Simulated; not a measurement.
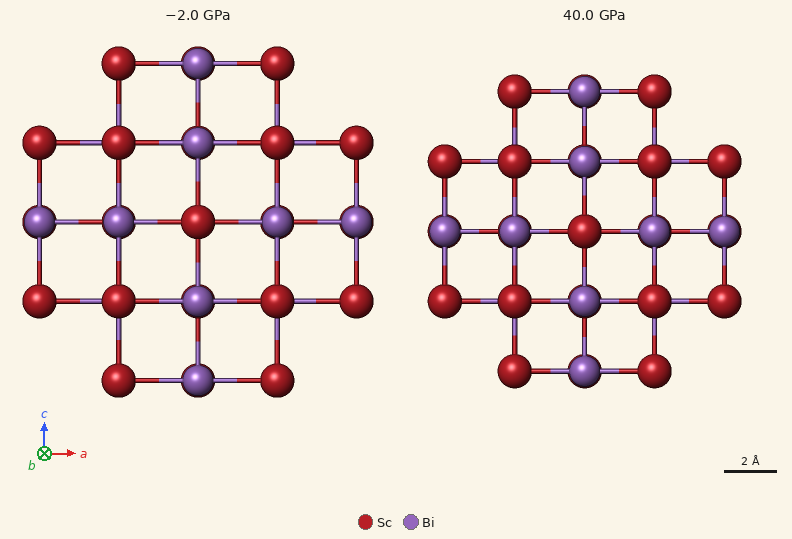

Crystalline ScBi (set up in Fm-3m), relaxed (cell and atoms) at several target pressures. The picture shows the first and the last member. A ball-and-stick model of the conventional cell (4 times the calculation's cell), seen along the b axis. Lengths and directions refer to the drawn axes.

Computed with an electronic-structure code: DFT PBE, scalar-relativistic, plane waves, PAW. Settings: plane-wave cutoff 420 eV; k-point mesh 12 × 12 × 12 at −2.0 to 10.0, 14 × 14 × 14 at 20.0 and 40.0 GPa; occupations gaussian; smearing width 0.1 eV; no spin polarisation; cell and atoms relaxed; force threshold 0.008 eV/Å.

| pressure (GPa) | volume (Å³/atom) | a (Å) |
| --- | --- | --- |
| −2.0 | 28.472 | 6.107 |
| 0.0 | 27.428 | 6.032 |
| 2.0 | ? | ? |
| 5.0 | 25.485 | 5.886 |
| 10.0 | 24.073 | 5.775 |
| 20.0 | 22.062 | 5.609 |
| 40.0 | 19.538 | 5.387 |

**Fill in the missing row.**

Murnaghan's form V = V₀(1 + B′P/B₀)^(−1/B′), with V₀ = 27.428 Å³ from the row at zero pressure, fits the other rows with B₀ = 59.4 GPa and B′ = 3.69 (largest miss 0.040 Å³). At 2.0 GPa it gives 27.428 × (1 + 3.69 × 2.0/59.4)^(−1/3.69) = 26.571 Å³ per atom. The calculation gives 26.567 Å³/atom (a = 5.968 Å). The estimate is 0.004 Å³/atom too high. From the first member to the last: Bi–Sc 3.054 → 2.693 Å.

The whole series:

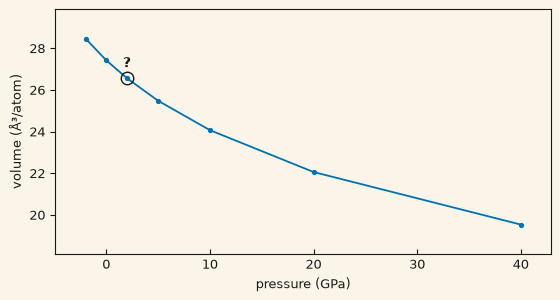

Time and hardware: 7 of the runs behind this (inputs of 2 atoms) needed 9.9 to 24 s of wall time each (median 12 s), on one thread of Arm Neoverse N1 (where recorded). For example: PBE cell relaxation, 24 s. Launch command of the longest: `dft run input.yaml --threads 1 --pin off --max-ram 2560MiB --backend cpu --events-out ev --progress --plain --runs-dir out`. Some hosts were shared, so the times are rough. The program was a development build.
